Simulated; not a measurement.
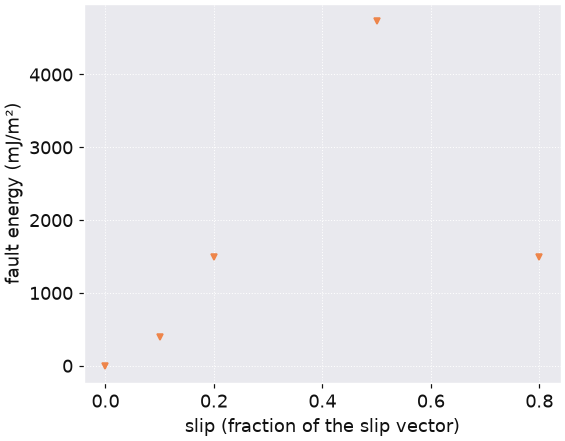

The figure shows the fault energy against slip for Hf₂S, space group P6_3/mmc (No. 194).

The given structure:
```xyz
6
Lattice="-3.3465 0.0000 0.0000 -1.6733 -2.8982 0.0000 0.0000 0.0000 11.6642" Properties=species:S:1:pos:R:3 pbc="T T T"
Hf   -3.3465   -1.9321    2.6002
Hf   -1.6733   -0.9661    8.4323
Hf   -3.3465   -1.9321   10.7974
Hf   -1.6733   -0.9661    4.9653
S    -1.6733   -2.8982    0.8667
S     0.0000    0.0000    6.6988
```

Calculation: rigid slide of a crystal across a plane by tilting cell vector c, one fault a cell, unrelaxed, by plane-wave density functional theory with PAW datasets, free energies less that of the undisturbed cell; scalar-relativistic. Level: PBEsol, no spin polarisation.

- wave cutoff: 420 eV
- k mesh: 16×16×4
- occupations: Gaussian
- smearing width: 0.15 eV
- k shift: (0, 0, 0) (mesh steps)
- start: relaxed
- height of the cut: 0 (fraction of cell vector c)
- slip vector: (1, 0) (multiples of cell vectors a and b)

The points at slip 0.6 and 0.8 follow from computed ones by symmetry.

The points at slip 0.3, 0.4 and 0.6 are left out of the plot. What values does the calculation give there?

| slip (fraction of the slip vector) | fault energy (mJ/m²) |
| --- | --- |
| 0.3 | 2955.7 |
| 0.4 | 4220.6 |
| 0.6 | 4220.6 |

Timing: 6 of the runs behind this (PBEsol single point; inputs of 6 atoms) needed 10 s to 1.9 min of wall time each (median 96 s), on 2 threads of Intel Xeon 6975P-C (Granite Rapids). Launch command: `dft run input.yaml --threads 2 --pin off --max-ram 5120MiB --backend cpu --events-out ev --progress --plain --runs-dir out`. The hosts were shared with other jobs. The program was a development build.
